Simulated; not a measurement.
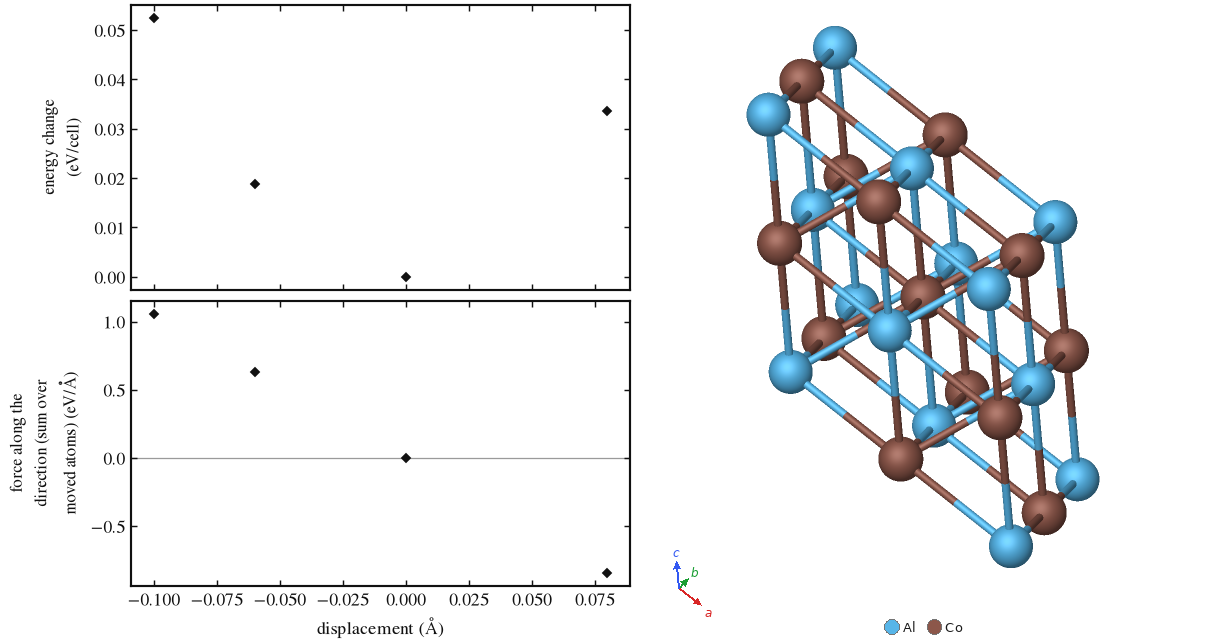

Plotted: energy change and force along the direction (sum over moved atoms) against displacement for AlCo, space group Pm-3m (No. 221). The cell is drawn beside the plot.

The given structure:
```yaml
crystal:
  lattice:
    - [-2.82259, 2.82259, 2.82259]
    - [2.82259, -2.82259, 2.82259]
    - [2.82259, 2.82259, -2.82259]
  atoms:
    - { symbol: Al, position: [0.00000, 0.50000, 0.50000] }
    - { symbol: Al, position: [0.50000, 0.00000, 0.50000] }
    - { symbol: Al, position: [0.50000, 0.50000, 0.00000] }
    - { symbol: Al, position: [0.00000, 0.00000, 0.00000] }
    - { symbol: Co, position: [0.50000, 0.50000, 0.50000] }
    - { symbol: Co, position: [0.00000, 0.00000, 0.50000] }
    - { symbol: Co, position: [0.00000, 0.50000, 0.00000] }
    - { symbol: Co, position: [0.50000, 0.00000, 0.00000] }
```

Method: one atom of a crystal moved along a line, all else fixed, by plane-wave density functional theory with PAW datasets, free energies less that of the undisturbed cell; scalar-relativistic. Level: PBEsol, no spin polarisation.

wave cutoff 420 eV; k mesh 16×16×16; occupations Gaussian; smearing width 0.15 eV; k shift (0, 0, 0) (mesh steps); start relaxed; moved atom 1; direction (0.5774, −0.5774, −0.5774) (Cartesian unit vector).

Question: Is the given structure stable along this path?

Answer: Yes: the energy rises on both sides of the starting structure, which is therefore a minimum along this path.

Question: What does the force along the direction (sum over moved atoms) do across the range?

Answer: It falls from 1.06 eV/Å at displacement −0.10 Å to −0.84 eV/Å at 0.08 Å, and changes sign near 0.00 Å.

Note: no spin polarisation, a magnetic state may lie lower.

Time and hardware: 4 of the runs behind this (PBEsol single point; inputs of 8 atoms) took 22 to 92 s of wall time each, on one thread of Intel Xeon 6975P-C (Granite Rapids). Launch command: `dft run input.yaml --threads 1 --pin off --max-ram 2560MiB --backend cpu --events-out ev --progress --plain --runs-dir out`. The hosts were shared with other jobs. The program was a development build.
